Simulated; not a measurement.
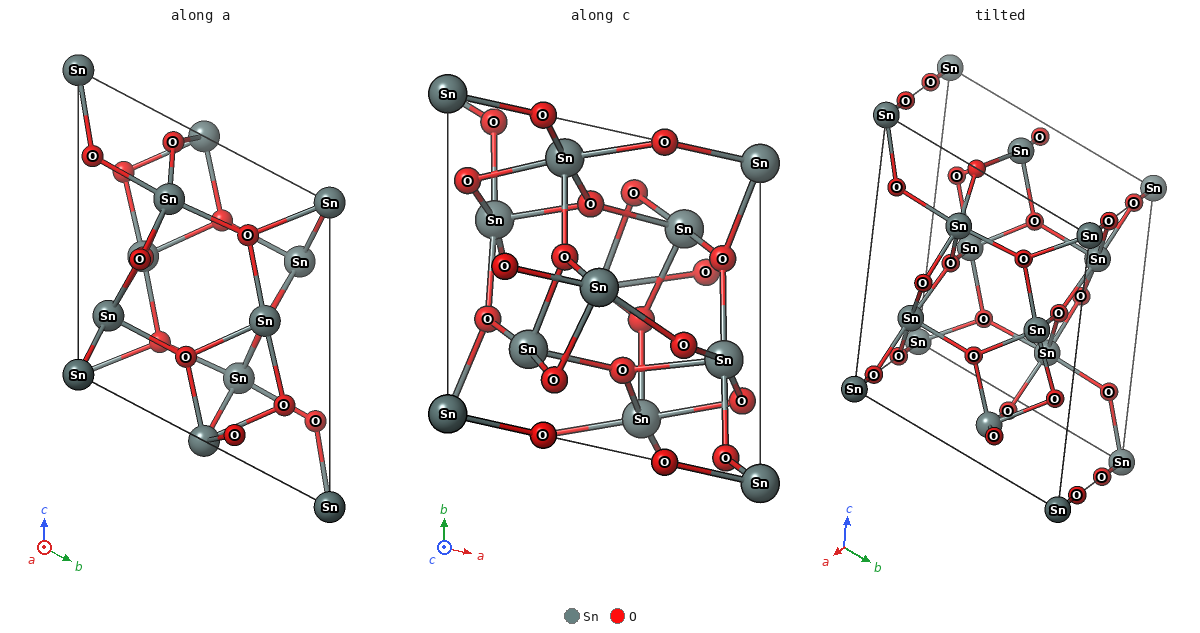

View along the a axis, along the c axis and slightly off an axis, drawn as a ball-and-stick model. The simulation cell is outlined; an atom on or near a face, edge or corner is repeated at each equivalent position. Cell: a = 6.827 Å, b = 6.827 Å, c = 8.077 Å, α = 115.00°, β = 115.00°, γ = 90.00°.

Caption:

- The formula is Sn8O17.
- One cell contains 8 Sn, 17 O, 25 atoms in all.

The structure comes from a structure listed in the Materials Project, repeated into a supercell with a point defect put in. The atoms were relaxed in a fixed cell with the program, DFT PBE, scalar-relativistic, plane waves, PAW.

Cost: the PBE relaxation behind this (25 atoms in its input) took 4.2 min on 8 threads of Arm Neoverse V2, with a peak memory of 1.9 GiB. The host was shared with other jobs. The program was a development build.
